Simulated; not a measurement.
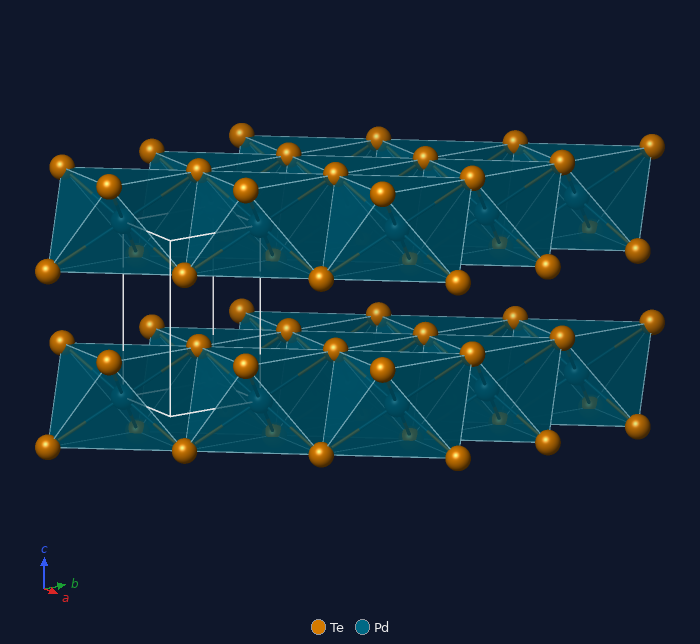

Polyhedra are drawn about Pd (bonds: Pd–Te below 3 Å); other atoms are plain spheres.

Te₂Pd (space group P-3m1, No. 164). Coordinates: a calculation's input that goes back to an entry of the Crystallography Open Database (an earlier step may have relaxed or displaced it).

**What figure surrounds each Pd atom, and what does it share with the other drawn polyhedra?**

Pd: PdTe6 octahedron, sharing edges with six neighbours.

**How do these polyhedra hang together as a whole?**

They form layers of edge-sharing octahedra parallel to (001).

**How far apart are the centres of linked polyhedra?**

Centre to centre across a shared edge: 4.05 Å.

Run time: the HSE06 single point behind this (3 atoms in its input) took 13 s (wall time) on 4 threads of Arm Neoverse V2. The host was shared, and the program was a development build.
